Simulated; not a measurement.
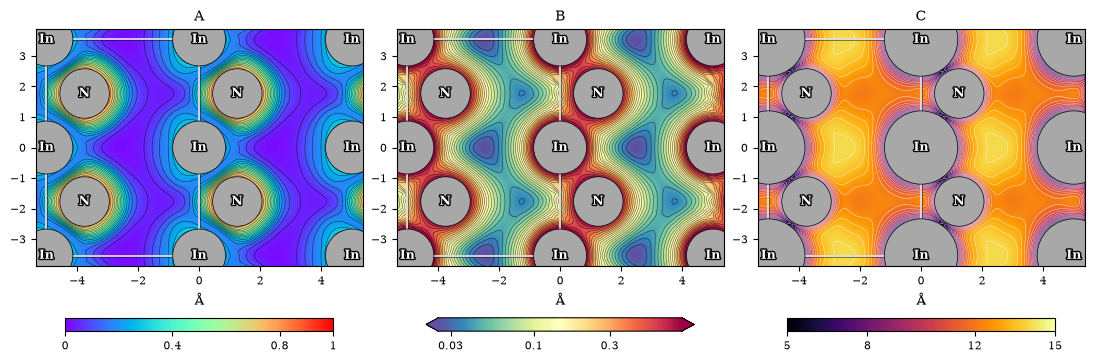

InN: 3 fields on the (011) plane of the conventional cell, with unlabelled colour scales. Grey discs cover the atomic cores.

Space group F-43m; a structure from a database of computed crystals, not necessarily the ambient phase; computed pressure about −4 GPa in this cell.

Computed with an electronic-structure code Kohn-Sham DFT of a periodic cell, SVWN5, spin-orbit coupling, PseudoDojo standard.

**The panels show electron localisation function, electrostatic potential energy of an electron and valence pseudo-density in some order. Assign them.**

Panel A: electron localisation function. Panel B: valence pseudo-density. Panel C: electrostatic potential energy of an electron (low next to the atoms, rising into the space between them). From the grid: In–N (2.17 Å): the density is about 0.58 e/Å³ at the midpoint; the ELF peaks at about 0.85 in the valence shell of N, 0.6 Å from its nucleus, and is about 0.25 at the midpoint: no localised pair shows between them.

Time and hardware: the run behind this (2 atoms in its input) took 13 s on 2 threads of Arm Neoverse V2, with a peak memory of 0.5 GiB. The host was shared with other jobs. The program was a development build.
